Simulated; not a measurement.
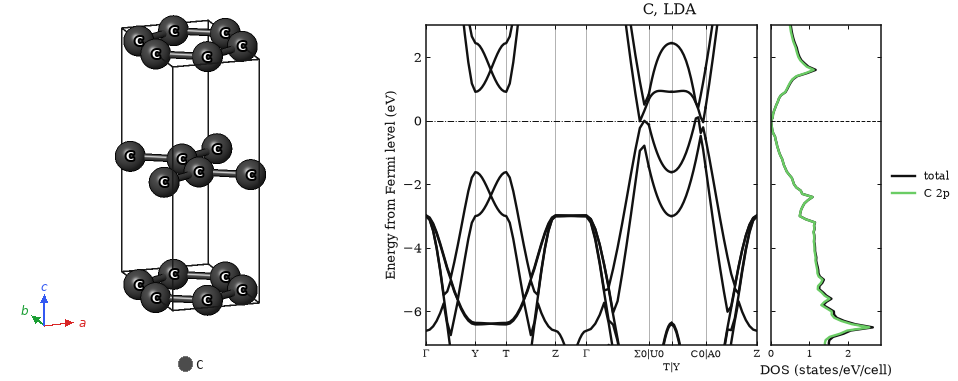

Band structure and density of states, beside the structure. Energies are counted from the Fermi level. The partial curves are projected on Löwdin-orthogonalised atomic shells.

System: C, space group Fmmm (No. 69), 4 atoms in the cell.

```cif
data_structure
_symmetry_space_group_name_H-M 'Fmmm'
_symmetry_Int_Tables_number 69
_cell_length_a 2.4655
_cell_length_b 4.2683
_cell_length_c 6.8033
_cell_angle_alpha 90.000
_cell_angle_beta 90.000
_cell_angle_gamma 90.000
_cell_volume 71.59
loop_
_atom_site_label
_atom_site_type_symbol
_atom_site_symmetry_multiplicity
_atom_site_Wyckoff_symbol
_atom_site_fract_x
_atom_site_fract_y
_atom_site_fract_z
_atom_site_occupancy
C1 C 8 h 0.50000 0.66669 0.50000 1
```

Method: DFT LDA, scalar-relativistic, plane waves, PAW, no spin polarisation, 21×21×6 k mesh, 420 eV cutoff.

**Is there a gap at the Fermi level?**

A semimetal: bands cross the Fermi level along this path, but there are almost no states there.

**What is the density of states at the Fermi level?**

The density of states at the Fermi level is about 0.032 per eV and cell (mean within 0.25 eV), or 0.008 per atom.

**By band count a gap could open at this filling. What closes it?**

The last band that the electron count would fill rises to 0.11 eV above the Fermi level between Y and C0, leaving holes there, and the next band dips to 0.05 eV below it between Y and C0, holding electrons: an overlap of 0.15 eV, small enough to call it a semimetal.

**Where is the tallest peak in the window, and which states make it?**

The tallest peak in the window is at −6.5 eV; by projected weight it is C 2p almost alone.

The cell is at −7 GPa in this functional.

The LDA single point behind this (4 atoms in its input) took 81 s of wall time on one thread of Arm Neoverse V1. Launch command: `dft run input.yaml --threads 1 --pin off --max-ram 2560MiB --backend cpu --events-out ev --progress --plain --runs-dir out`. The host was shared, and the program was a development build.
